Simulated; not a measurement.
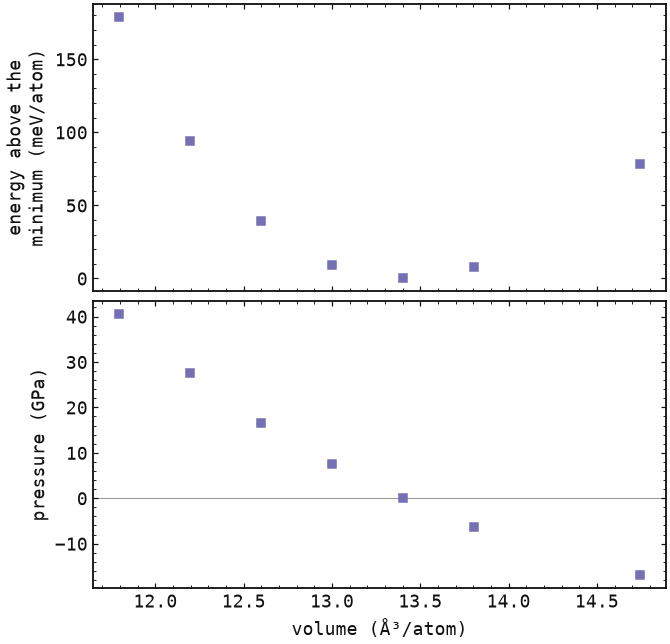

The figure shows the energy above the minimum and pressure against volume for CuPt, space group R-3m (No. 166).

Structure:
```yaml
crystal:
  lattice:
    - [1.35080, 0.77988, 4.24109]
    - [-1.35080, 0.77988, 4.24109]
    - [0.00000, -1.55977, 4.24109]
  atoms:
    - { symbol: Cu, position: [0.00000, 0.00000, 0.00000] }
    - { symbol: Pt, position: [0.50000, 0.50000, 0.50000] }
```

How it was computed, with an electronic-structure code: third-order Birch-Murnaghan fit to density functional energies at scaled volumes of the given relaxed cell, shape and atoms relaxed at each volume (as far as symmetry leaves them free); energies count from the fitted minimum; plane waves with PAW datasets, Γ-centred k mesh. Level: PBEsol, no spin polarisation.

- wave cutoff: 420 eV
- k mesh: 18×18×18
- occupations: Gaussian
- smearing width: 0.1 eV

The point at volume 14.208 Å³/atom is left out of the plot. What does the calculation give there?

```
volume (Å³/atom)  energy above the minimum (meV/atom)  pressure (GPa)
          14.208                                 30.5          -11.43
```

Wall-clock times with 2 atoms in the input, where recorded: PBEsol fixed-volume relaxation (7 runs), 70 to 96 s each; PBEsol cell relaxation, 2.6 min. They ran on one thread of Arm Neoverse V1. The times give a sense of scale, and aren't a controlled comparison. The hosts were shared with other jobs. The program was a development build.
